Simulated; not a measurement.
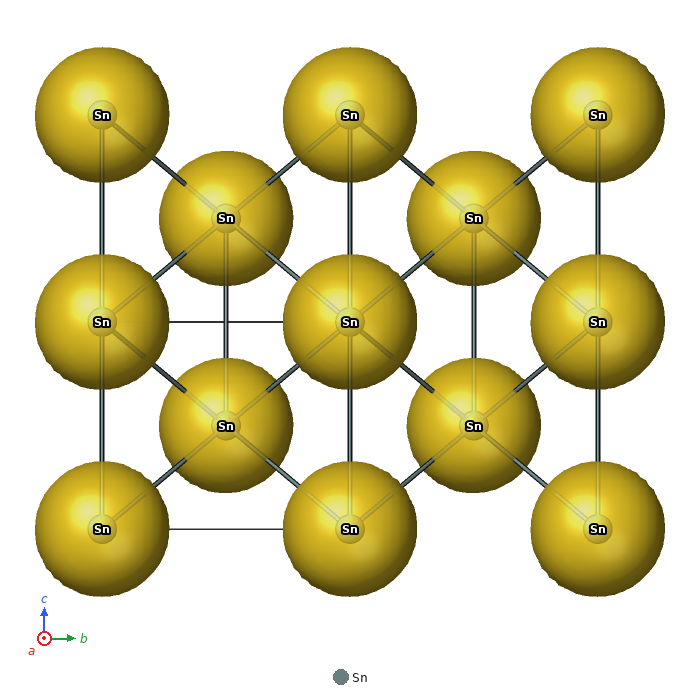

Sn. Isosurface of the valence electron density at 0.4 e/Å³ (yellow), seen along the a axis. Sticks mark near contacts.

Space group I4/mmm; a cell that goes back to a database of computed crystals (as listed there, or changed since), not necessarily the ambient phase.

The calculation used Kohn-Sham DFT of a periodic cell, PBEsol with D4, built-in PAW.

The density is the valence pseudo-density of a PAW calculation; it isn't the true density close to the nuclei.

```
CELL_PARAMETERS angstrom
3.93918 0.00000 0.00000
0.00000 3.93918 0.00000
0.00000 0.00000 3.29151
ATOMIC_POSITIONS crystal
Sn 0.00000 0.00000 0.00000
Sn 0.50000 0.50000 0.50000
```

**What does this surface tell about the bonding?**

At this value the density breaks into separate islands; it holds about 75 % of the electrons treated as valence (semicore included). It bridges none of the near contacts. It is pinched off along the sampled Sn–Sn (3.24 Å) and Sn–Sn (3.29 Å) contacts. On the grid the lowest density along these lines, outside the cores, is 0.17 e/Å³ (Sn–Sn, 3.24 Å) and 0.16 e/Å³ (Sn–Sn, 3.29 Å).

Cost: the PBEsol+D4 cell relaxation behind this needed 7.7 s (wall time) on 2 threads of Arm Neoverse V1, with a peak memory of 0.32 GiB. The command was `dft run input.yaml --threads 2 --pin off --max-ram 5632MiB --backend cpu --events-out ev --progress --plain --runs-dir out`. The host was shared, and the program was a development build.
